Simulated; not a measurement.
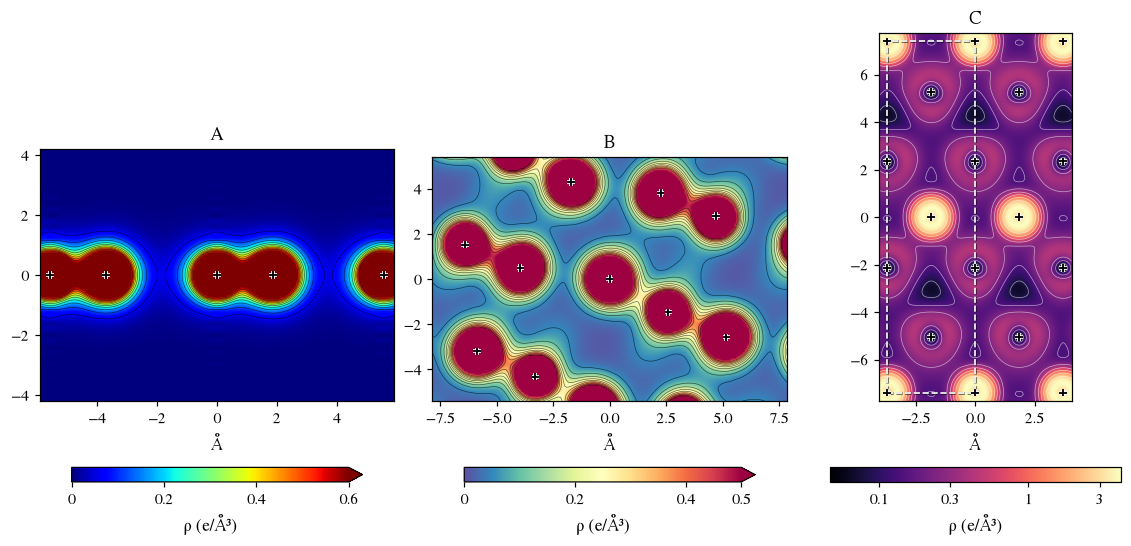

The valence electron density of 3 systems, each on a plane through atoms (crosses mark nuclei in the plane).

Method: DFT PBE, scalar-relativistic, plane waves, PAW.

System 1: GaN (slab), the (110) plane of the calculation cell, a cut from vacuum to vacuum. 

```yaml
crystal:
  lattice:
    - [3.21218, 0.00000, 0.00000]
    - [-1.60609, 2.78183, 0.00000]
    - [0.00000, 0.00000, 23.80000]
  atoms:
    - { symbol: Ga, position: [0.33333, 0.66667, 0.37815] }
    - { symbol: N, position: [0.66667, 0.33333, 0.37815] }
```

System 2: Te$_{3}$As$_{2}$, the (010) plane of the conventional cell. Space group C2/m.

```yaml
crystal:
  lattice:
    - [15.00496, 0.00000, -0.06755]
    - [0.00000, 4.06985, 0.00000]
    - [-0.96731, 0.00000, 10.10184]
  atoms:
    - { symbol: Te, position: [0.04239, 0.00000, 0.28680] }
    - { symbol: Te, position: [0.54239, 0.50000, 0.28680] }
    - { symbol: Te, position: [0.45761, 0.50000, 0.71320] }
    - { symbol: Te, position: [0.95761, 0.00000, 0.71320] }
    - { symbol: Te, position: [0.28203, 0.50000, 0.33543] }
    - { symbol: Te, position: [0.78203, 0.00000, 0.33543] }
    - { symbol: Te, position: [0.21797, 0.00000, 0.66457] }
    - { symbol: Te, position: [0.71797, 0.50000, 0.66457] }
    - { symbol: Te, position: [0.36964, 0.00000, 0.03087] }
    - { symbol: Te, position: [0.86964, 0.50000, 0.03087] }
    - { symbol: Te, position: [0.13036, 0.50000, 0.96913] }
    - { symbol: Te, position: [0.63036, 0.00000, 0.96913] }
    - { symbol: As, position: [0.20572, 0.00000, 0.14069] }
    - { symbol: As, position: [0.70572, 0.50000, 0.14069] }
    - { symbol: As, position: [0.29428, 0.50000, 0.85931] }
    - { symbol: As, position: [0.79428, 0.00000, 0.85931] }
    - { symbol: As, position: [0.12545, 0.50000, 0.43793] }
    - { symbol: As, position: [0.62545, 0.00000, 0.43793] }
    - { symbol: As, position: [0.37455, 0.00000, 0.56207] }
    - { symbol: As, position: [0.87455, 0.50000, 0.56207] }
```

System 3: ZrSi$_{2}$, the (001) plane of the conventional cell. Space group Cmcm.

```
CELL_PARAMETERS angstrom
3.70518 0.00000 0.00000
0.00000 14.78803 0.00000
0.00000 0.00000 3.67907
ATOMIC_POSITIONS crystal
Zr 0.00000 0.10533 0.75000
Zr 0.50000 0.60533 0.75000
Zr 0.00000 0.89467 0.25000
Zr 0.50000 0.39467 0.25000
Si 0.00000 0.44690 0.75000
Si 0.50000 0.94690 0.75000
Si 0.00000 0.55310 0.25000
Si 0.50000 0.05310 0.25000
Si 0.00000 0.74969 0.75000
Si 0.50000 0.24969 0.75000
Si 0.00000 0.25031 0.25000
Si 0.50000 0.75031 0.25000
```

Which map belongs to which system?

Panel A is system 1, GaN: the plane holds Ga and N. Ga–N (1.85 Å): ρ is about 0.89 e/Å³ halfway. Panel B is system 2, Te$_{3}$As$_{2}$: the plane holds Te and As. Te–As (2.66 Å): ρ is about 0.47 e/Å³ halfway. Panel C is system 3, ZrSi$_{2}$: the plane holds Zr and Si. Zr–Si (2.83 Å): the density is about 0.27 e/Å³ at the midpoint.

Wall time of the runs: PBE cell relaxation (2 runs, 2 to 6 atoms), 7.3 s to 3.2 min each on 1 to 4 threads; PBE single point (10 atoms), 4.6 min on one thread. They ran on Arm Neoverse V1 or Intel Xeon 6975P-C (Granite Rapids). Launch command of the longest: `dft run input.yaml --threads 1 --pin off --max-ram 2560MiB --backend cpu --events-out ev --progress --plain --runs-dir out`. The times give a sense of scale, and aren't a controlled comparison. The hosts were shared with other jobs. The program was a development build.
